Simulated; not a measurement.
# Geometry relaxation of C (part 2 of 2)

The same run, continued: C (slab, 8 atoms in the cell); DFT PBEsol, scalar-relativistic, plane waves, PAW, no spin polarisation; cutoff 420 eV, 12×8×1 k-mesh, Gaussian smearing of 0.05 eV. The structure derives from an entry of the Crystallography Open Database. The input holds or restrains some coordinates. It belongs to a series of runs on one base structure; here: clean slab, lower half held.

Geometry of the input (Å; fractional positions):
```
2.4589  0.0000  0.0000
-1.2295  3.6674  0.0000
0.0000  0.0000  23.9639
C  0.7968  0.5936  0.3547
C  0.3156  0.6312  0.3838
C  0.3530  0.7060  0.4419
C  0.8718  0.7436  0.4709
C  0.9092  0.8183  0.5291
C  0.4280  0.8560  0.5581
C  0.4654  0.9307  0.6162
C  0.9842  0.9683  0.6453
```

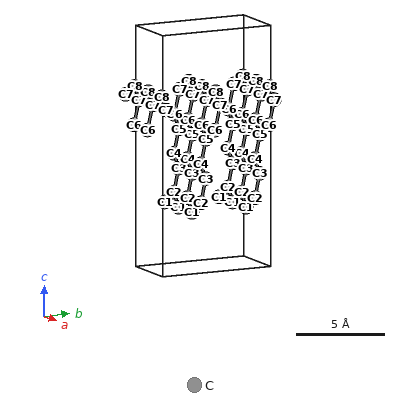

Fig. 1: The geometry at step 3 of the log (ball-and-stick view of the 2 × 2 repeat of the cell, with the vacuum cut short, seen slightly off an axis; neighbours outside the cell are drawn fainter; atoms are numbered from 1 in the order of the input).

### Output, continued
```
SCF iter   1: F=—  HF=-1966.652263 eV  |F-HF|=—  |Δ(HF+E_count)|=         —  Δρ=1.47e-3  dr2=3.24e-3  ethr=1.07e-4  p=0.027 e·Å  D=2.30e-2 V/Å  ΔV_dip=-0.55 eV  dr2_dipole=6.34e-5  V_vac-E_F(+/−)=6.20/6.75 eV  ⟨swp⟩=2.0  Hψ=2874  notcnv=0  defer=137
efield: sawtooth ramp at fractional position 0.9800 (handed on by an earlier solve), width 0.0400; the density the first Hamiltonian is built on has a dipole p = 0.027 e·Å; the dipole correction subtracts the counter field D = 2.30e-2 V/Å, which shifts the + side's vacuum level by -0.55 eV against the − side's; the planar-averaged density in the ramp window peaks in size at 2.1e-7 e/Å³
preconditioner: auto → LDOS  [metal: Δε(μ)=0.034 eV  Ē_g=13.680 eV  σ=0.050 eV  W_gap=0.37  n_scr=28 (ndim 8)  ℏωp=14.3 eV  f_vac=0.587  D(μ)=5.32/eV (n_scr^D=34)  β→1.0]
SCF iter   2: F=—  HF=-1966.651874 eV  |F-HF|=—  |Δ(HF+E_count)|=   3.88e-4  Δρ=1.02e-3  dr2=2.14e-3  ethr=1.01e-5  p=0.027 e·Å  D=2.27e-2 V/Å  ΔV_dip=-0.54 eV  dr2_dipole=1.15e-5  V_vac-E_F(+/−)=6.21/6.75 eV  ⟨swp⟩=2.0  Hψ=2386  notcnv=0  defer=137
SCF iter   3: F=—  HF=-1966.651271 eV  |F-HF|=—  |Δ(HF+E_count)|=   6.04e-4  Δρ=1.45e-4  dr2=4.59e-5  ethr=6.68e-6  p=0.027 e·Å  D=2.27e-2 V/Å  ΔV_dip=-0.54 eV  dr2_dipole=1.37e-5  V_vac-E_F(+/−)=6.20/6.75 eV  ⟨swp⟩=2.2  Hψ=1753  notcnv=0  defer=137
SCF iter   4: F=—  HF=-1966.651259 eV  |F-HF|=—  |Δ(HF+E_count)|=   1.14e-5  Δρ=3.84e-5  dr2=5.75e-6  ethr=1.43e-7  p=0.027 e·Å  D=2.26e-2 V/Å  ΔV_dip=-0.54 eV  dr2_dipole=2.11e-6  V_vac-E_F(+/−)=6.21/6.75 eV  ⟨swp⟩=2.3  Hψ=1769  notcnv=0  defer=137
SCF iter   5: F=—  HF=-1966.651260 eV  |F-HF|=—  |Δ(HF+E_count)|=   9.51e-7  Δρ=1.91e-5  dr2=1.19e-6  ethr=1.80e-8  p=0.027 e·Å  D=2.26e-2 V/Å  ΔV_dip=-0.54 eV  dr2_dipole=2.16e-7  V_vac-E_F(+/−)=6.21/6.75 eV  ⟨swp⟩=1.1  Hψ=1105  notcnv=0  defer=137
SCF iter   6: F=—  HF=-1966.651261 eV  |F-HF|=—  |Δ(HF+E_count)|=   6.35e-7  Δρ=1.13e-5  dr2=7.74e-7  ethr=3.72e-9  p=0.027 e·Å  D=2.25e-2 V/Å  ΔV_dip=-0.54 eV  dr2_dipole=3.47e-7  V_vac-E_F(+/−)=6.21/6.75 eV  ⟨swp⟩=1.8  Hψ=1232  notcnv=0  defer=137
SCF iter   7: F=-1966.651261 eV  HF=-1966.651261 eV  |F-HF|=4.18e-8  |Δ(HF+E_count)|=   2.04e-7  Δρ=3.33e-6  dr2=5.61e-8  ethr=3.13e-10  p=0.027 e·Å  D=2.25e-2 V/Å  ΔV_dip=-0.54 eV  dr2_dipole=2.24e-8  V_vac-E_F(+/−)=6.21/6.75 eV  ⟨swp⟩=16.4  Hψ=10022  notcnv=0
SCF 5 converged in 7 iterations: F = -1966.651261 eV  dr2 = 5.61e-8
relax step   5: F+E_penalty+E_count = -1966.65126125 eV  Δ(F+E_penalty+E_count) = -3.894e-4 eV  max|allowed force component| = 5.263e-3 eV/Å  Δτ_max = 0.0097 Å  (7 SCF iters, accepted)
```

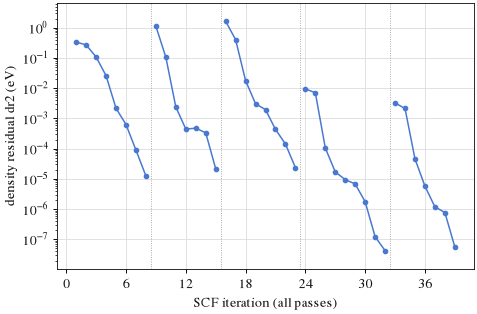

Fig. 2: Convergence of the self-consistent field: density residual dr2 against the SCF iteration. The dotted lines part the SCF passes of the relaxation: geometry steps, rejected trials and re-solves on a re-selected basis. The 5 passes take 7 to 9 iterations each, 39 in all.

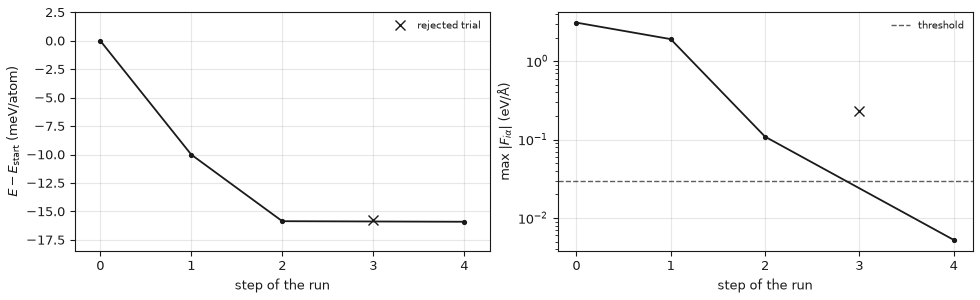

Fig. 3: Progress of the restrained relaxation, step by step (the first geometry is step 0 here and step 1 in the log).

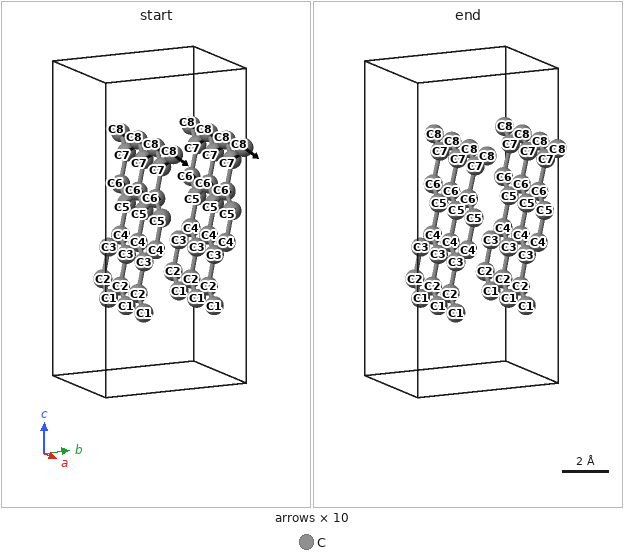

Fig. 4: Before (left) and after (right) the restrained relaxation, at one scale (ball-and-stick view of the 3 × 2 repeat of the cell, with the vacuum cut short, seen slightly off an axis). The black arrows give the displacements, magnified 10 times. The energy falls by 15.9 meV per atom in 4 geometry steps. The largest force component left free by the constraints goes from 3.1 to 0.0053 eV/Å. The line search rejected the trial step at point 3 (counted from 0) and went back. C8 moves most: 0.089 Å. The cell stays as it was. Among the contacts that change: C6–C7 1.420 → 1.471 Å, C7–C8 1.420 → 1.377 Å, C4–C5 1.420 → 1.433 Å, C5–C6 1.420 → 1.413 Å. Among the angles that change: C8–C7–C8 120.0° → 126.5°, C6–C7–C8 120.0° → 116.8°. (Atoms are counted from 1 in the order of the input.)

```
WARN: The output density's exchange-correlation potential varies sharply where the density is thin. Do not read a vacuum level from v_tot or v_xc, or from such a field of the output density. On a cell that repeats whose density bears no net charge and no dipole along the vacuum's axis use v_es (v_loc + v_h of the components); under efield.dipole_correction with no amplitude use v_es + v_field, which holds any external_charges[].barrier, or the levels of the report's work_function block, which leave it out; under a non-zero efield.amplitude the vacuum is tilted and has no level; on a cell that repeats and bears such a dipole with no correction it is tilted too, and efield.dipole_correction with no amplitude gives each side of its ramp a level where efield: is served; in a cell that repeats whose density bears a net charge (total_charge, or a fill off its count) it is curved and has none; of a slab under crystal.periodic whose density bears no net charge use v_es, which has a level on each side, short of where the two are joined; of another it falls or rises all the way out and has none; of a slab beside external_charges read slab_vacuum_level instead, which it has where they leave it neutral. The grid or the basis barely resolves most such structure, and the values can differ between equally converged runs; as a rule a tighter scf.convergence.dr2_threshold does not remove it. Where the density itself ripples (under the LDA too) a higher basis.ecutwfc lessens it. The files hold the spikes' plane waves up to the density's cutoff. Files: v_tot_of_output_density and the like, and their columns of v_z.tsv (output.write_potential); v_xc_of_output_density and the like, and their columns of v_comp_z.tsv (output.write_potential_components). Measured: with its Gaussian average of σ = 0.25 Å subtracted twice, the exchange-correlation potential is over 0.1 eV at 26 of the grid points where the equally averaged density (valence and model cores) is under 1e-3 e/Å³, and 0.172 eV at the most among them, at an averaged density of 1.5e-7 e/Å³. The input density's (outcome.potential() and, of a run that writes arrays, v_tot and v_xc) is over 0.1 eV, so measured, at 388 points of its own thin density, 0.189 eV at the most. See output.write_potential in the manual, Limitations
SCF converged after 7 iterations
Free energy (F): -1966.651261 eV
Harris-Foulkes:  -1966.651261 eV  (|F-HF|=4.18e-8)
Internal energy: -1966.644622 eV  (E = F + TS)
E sigma→0 (E₀):  -1966.647942 eV
Entropy (-TS):   -0.006639 eV (-0.830 meV/atom)
Fermi energy:    -2.147790 eV
Dipole field:    D = 0.022296 V/Å  (p = 0.026628 e·Å, saw-weighted, corrected)
Work function:   Φ+ = 6.2103 eV   Φ− = 6.7446 eV
Levels:          The Fermi level and band energies are counted from a zero that moves with the ramp; work functions are not
--- Per-component energies (eV) ---
  E_band       = -337.318859
  E_kinetic    = 714.341463
  E_local      = -18878.866010  (includes V_loc(G=0)·N_el)
  E_nonlocal   = 220.758832
  E_hartree    = 9063.484671
  E_xc         = -376.042535
  E_vxc        = -466.860842  (∫ρ·V_xc dr)
  E_paw        = -762.349463  (= ΣΔE_a)
  E_vpaw       = -53.657426  (= ΣTr[D̂ρ^β])
  E_aug_tail   = 0.000063  (compensation charges beyond the density's cutoff)
  E_efield     = 0.000297  (sawtooth field / dipole correction)
  E_vefield    = 0.001566  (∫n·V_field dr)
  E_ewald      = 8051.859257
  E_core_change = 0.168804  (= ΣΔE_core)
  E_smearing   = -0.006639  (= −TS)
  E_closure    = 0.000000  (closes the sum)
  Σ components = -1966.651261   (vs F -1966.651261, Δ=0.00e0)
--- Forces (eV/Å), atoms counted from 1 ---
  atom   1  C     -0.00000679     0.36572575     1.94471229
  atom   2  C     -0.00000118    -0.57735214    -2.96809594
  atom   3  C      0.00003174     0.21976542     1.24001067
  atom   4  C     -0.00002384    -0.01473479    -0.21760321
  atom   5  C     -0.00000392     0.00209205    -0.00037831
  atom   6  C      0.00000087    -0.00155896     0.00490872
  atom   7  C      0.00001485     0.00526337    -0.00280917
  atom   8  C     -0.00001279     0.00075576    -0.00059161
  max |Σ_I F_I| component: 1.53e-4 eV/Å
--- Band table (eV; the first three rows and the last of 50) ---
  k-point 0: bands = ["-21.3556", "-20.3007", "-18.6938", "-16.7835", "-13.3308", "-10.3101", "-8.6643", "-8.3562", "-7.6102", "-7.5255", "-7.1655", "-6.4592", "-6.1544", "-5.3310", "-4.7357", "-2.3278", "-1.9581", "1.2223", "2.0535", "3.3663", "3.8166", "3.8795", "4.3320", "4.7057"]
  k-point 1: bands = ["-21.3318", "-20.2798", "-18.6769", "-16.7709", "-13.3237", "-10.3053", "-8.9022", "-8.3599", "-7.8081", "-7.5286", "-7.1645", "-6.4616", "-6.2987", "-5.3327", "-4.8276", "-2.2862", "-1.9171", "1.1851", "2.5523", "3.6748", "3.8942", "4.0971", "4.5066", "4.8679"]
  k-point 2: bands = ["-21.2730", "-20.2286", "-18.6358", "-16.7405", "-13.3071", "-10.2943", "-9.4053", "-8.3687", "-8.2474", "-7.5360", "-7.1613", "-6.6408", "-6.4669", "-5.3369", "-5.0617", "-2.1923", "-1.8251", "1.0352", "3.6161", "3.9032", "4.4176", "4.9016", "5.1564", "5.4281"]
  k-point 49: bands = ["-17.0100", "-17.0007", "-16.3472", "-15.5903", "-14.4551", "-14.4475", "-12.9805", "-12.9038", "-9.9229", "-9.6490", "-8.8007", "-4.7208", "-4.5763", "-4.2642", "-2.6699", "-2.4291", "-1.7938", "-1.3056", "-0.2166", "0.2903", "0.6698", "6.0865", "7.1766", "8.1801"]
--- Relaxed structure (5 steps of the walk, 4 accepted, 0 SCFs on fresh bases) ---
  F+E_penalty+E_count = -1966.65126125 eV   max|allowed force component| = 5.263e-3 eV/Å
  atoms:
    - { symbol: C, position: [0.7967867866, 0.5935735732, 0.3546997882] }
    - { symbol: C, position: [0.315595284, 0.631190568, 0.3837555834] }
    - { symbol: C, position: [0.3529778219, 0.7059556438, 0.44188133100000004] }
    - { symbol: C, position: [0.8717863193, 0.7435726386, 0.47093712620000006] }
    - { symbol: C, position: [0.911459007573572, 0.8229166510487292, 0.5294957373831038] }
    - { symbol: C, position: [0.43147312923896297, 0.862945374861192, 0.5578911249761241] }
    - { symbol: C, position: [0.4746413785836401, 0.9492811675227575, 0.6178463511156691] }
    - { symbol: C, position: [0.9937936716442466, 0.987585572953579, 0.6430381371922487] }
```

### Trajectory as extended XYZ (Å, eV, eV/Å), 5 frames, from step=1 to step=5
```
8
Lattice="2.4589 0.0000 0.0000 -1.2295 3.6674 0.0000 0.0000 0.0000 23.9639" Properties=species:S:1:pos:R:3:forces:R:3 step=1 energy=-1966.52400
C     1.2295    2.1769    8.5000    0.0000   0.3961   2.0747
C     0.0000    2.3149    9.1963    0.0000  -0.6000  -3.1028
C     0.0000    2.5891   10.5892    0.0001   0.2299   1.1932
C     1.2295    2.7270   11.2855   -0.0001  -0.1012  -0.5181
C     1.2295    3.0012   12.6784    0.0001   0.1012   0.5181
C     0.0000    3.1392   13.3747   -0.0001  -0.2298  -1.1932
C     0.0000    3.4134   14.7676    0.0000   0.6007   3.1035
C     1.2295    3.5513   15.4639    0.0000  -0.3982  -2.0756
8
Lattice="2.4589 0.0000 0.0000 -1.2295 3.6674 0.0000 0.0000 0.0000 23.9639" Properties=species:S:1:pos:R:3:forces:R:3 step=2 energy=-1966.60406
C     1.2295    2.1769    8.5000    0.0000   0.3905   2.0721
C     0.0000    2.3149    9.1963    0.0000  -0.6026  -3.1147
C     0.0000    2.5891   10.5892    0.0000   0.2403   1.2458
C     1.2295    2.7270   11.2855    0.0000  -0.0737  -0.3927
C     1.2295    3.0042   12.6838    0.0000   0.0785   0.3844
C     0.0000    3.1430   13.3768    0.0000  -0.1756  -0.8435
C     0.0000    3.4235   14.7868    0.0000   0.3928   1.9114
C     1.2295    3.5589   15.4466    0.0000  -0.2486  -1.2629
8
Lattice="2.4589 0.0000 0.0000 -1.2295 3.6674 0.0000 0.0000 0.0000 23.9639" Properties=species:S:1:pos:R:3:forces:R:3 step=3 energy=-1966.65087
C     1.2295    2.1769    8.5000    0.0000   0.3657   1.9443
C     0.0000    2.3149    9.1963    0.0000  -0.5790  -2.9733
C     0.0000    2.5891   10.5892    0.0000   0.2173   1.2267
C     1.2295    2.7270   11.2855    0.0000  -0.0311  -0.3183
C     1.2295    3.0174   12.6858    0.0002   0.0067   0.0784
C     0.0000    3.1624   13.3657   -0.0002   0.0339   0.1090
C     0.0000    3.4767   14.8052   -0.0001  -0.0233  -0.0301
C     1.2295    3.6123   15.4108    0.0000   0.0110  -0.0380
8
Lattice="2.4589 0.0000 0.0000 -1.2295 3.6674 0.0000 0.0000 0.0000 23.9639" Properties=species:S:1:pos:R:3:forces:R:3 step=4 energy=-1966.65023 accepted=F
C     1.2295    2.1769    8.5000    0.0000   0.3658   1.9442
C     0.0000    2.3149    9.1963    0.0000  -0.5795  -2.9717
C     0.0000    2.5891   10.5892    0.0000   0.2241   1.2796
C     1.2295    2.7270   11.2855   -0.0001   0.0355  -0.0141
C     1.2295    3.0220   12.6948   -0.0002  -0.0464  -0.2315
C     0.0000    3.1707   13.3748    0.0002  -0.0331  -0.1259
C     0.0000    3.4903   14.8073    0.0001   0.0172   0.0496
C     1.2294    3.6323   15.4089    0.0000   0.0164   0.0698
8
Lattice="2.4589 0.0000 0.0000 -1.2295 3.6674 0.0000 0.0000 0.0000 23.9639" Properties=species:S:1:pos:R:3:forces:R:3 step=5 energy=-1966.65126
C     1.2295    2.1769    8.5000    0.0000   0.3657   1.9447
C     0.0000    2.3149    9.1963    0.0000  -0.5774  -2.9681
C     0.0000    2.5891   10.5892    0.0000   0.2198   1.2400
C     1.2295    2.7270   11.2855    0.0000  -0.0147  -0.2176
C     1.2295    3.0180   12.6888    0.0000   0.0021  -0.0004
C     0.0000    3.1648   13.3693    0.0000  -0.0016   0.0049
C     0.0000    3.4814   14.8060    0.0000   0.0053  -0.0028
C     1.2295    3.6219   15.4097    0.0000   0.0008  -0.0006
```

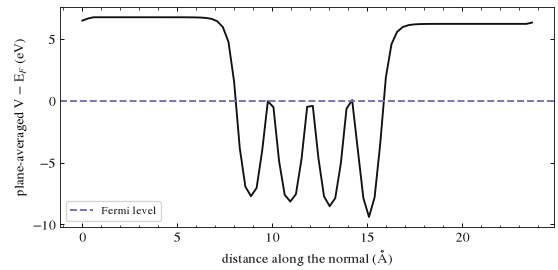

Fig. 5: Plane average of the electrostatic potential energy of an electron across the cell, from the Fermi level. The vacuum level lies 6.21 eV above the Fermi level on the upper side and 6.74 eV on the lower.

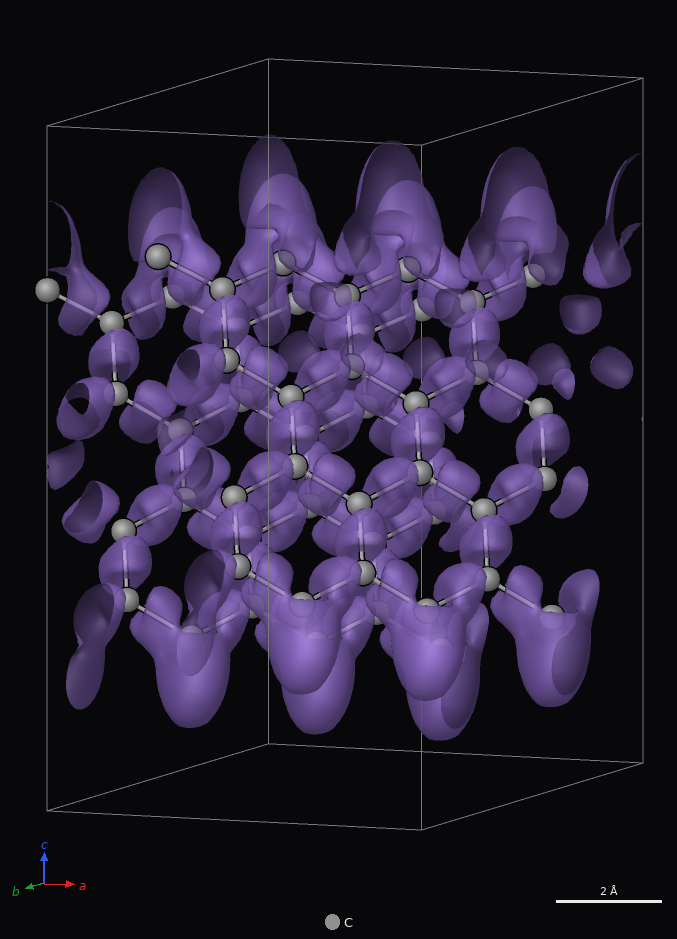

Fig. 6: Isosurface of the electron localisation function at 0.7 (purple), seen at an oblique angle. Only the valence region is drawn (cores and ρ < 0.01 e/Å³ removed). Sticks mark near contacts. The fields are those of the smooth PAW valence density.

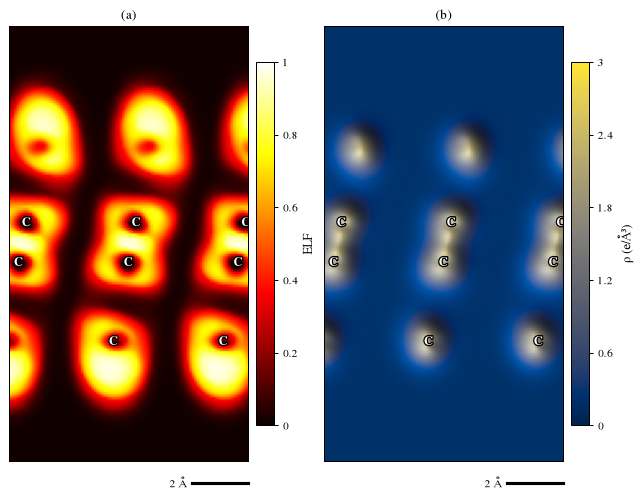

Fig. 7: (a) electron localisation function; (b) valence charge density (pseudo) on the (100) plane of the calculation cell, a cut from vacuum to vacuum. Atoms in the plane: C. C–C (1.43 Å): the density is about 2 e/Å³ at the midpoint; the ELF peaks at about 0.95 between the atoms, which marks localised, shared-pair bonding. The density dies away to nearly zero in the vacuum.

Timing: a run of the PBEsol relaxation behind this (8 atoms in its input) took 36 s of wall time on 2 threads of Intel Xeon 6975P-C (Granite Rapids), with a peak memory of 0.57 GiB. The command was `dft run input.yaml --threads 2 --pin off --max-ram 5120MiB --backend cpu --events-out ev --progress --plain --runs-dir out`. The host was shared, so the time is rough. The program was a development build.
